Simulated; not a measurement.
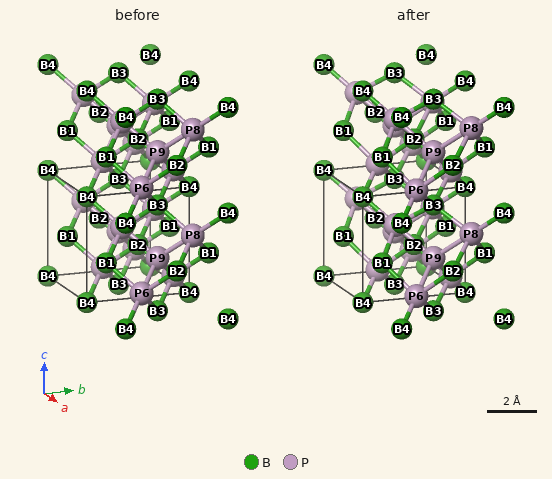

The structure of a defect cell of composition B4P5 before (left) and after (right) a relaxation, at one scale.

A ball-and-stick model of the cell of the calculation, repeated 2 × 1 × 2 with one cell outlined, seen slightly off an axis.

Case: P interstitial, charge +0, atoms relaxed at the host's cell.

Method: DFT PBE, scalar-relativistic, plane waves, PAW. (plane-wave cutoff 420 eV; k-point mesh 3 × 3 × 3; occupations gaussian; smearing width 0.01 eV; collinear spin; atoms relaxed in a fixed cell; force threshold 0.025 eV/Å; at most 45 steps)

### Describe what moved and what it gained.

Over 3 accepted moves (4 points after the start) the energy falls by 1.415 eV per cell of the calculation. Largest force component: 3 eV/Å at the start, 0.018 eV/Å at the end. 1 step only repeated the SCF at the same geometry. The largest moves, 0.15 Å, are those of P atoms. B stays in place. The cell doesn't change. Among the contacts that change: B–P 1.969 → 1.822 Å, P–P 1.969 → 2.117 Å, B–P 1.969 → 2.023 Å. Among the angles between lasting bonds that change: P–B–P 109.5° → 117.3°, B–P–B 109.5° → 105.3°, B–P–P 70.5° → 66.6°. The program noted that the starting moments weren't kept. The run took 5.1 s on 4 threads of Arm Neoverse V2 (shared host), peak memory 0.34 GiB.

Limits of the set-up: the k-point mesh may be coarse for a cell with partly filled bands; the periodic images lie only 4.5 Å apart, so the values are limited by the cell's size.
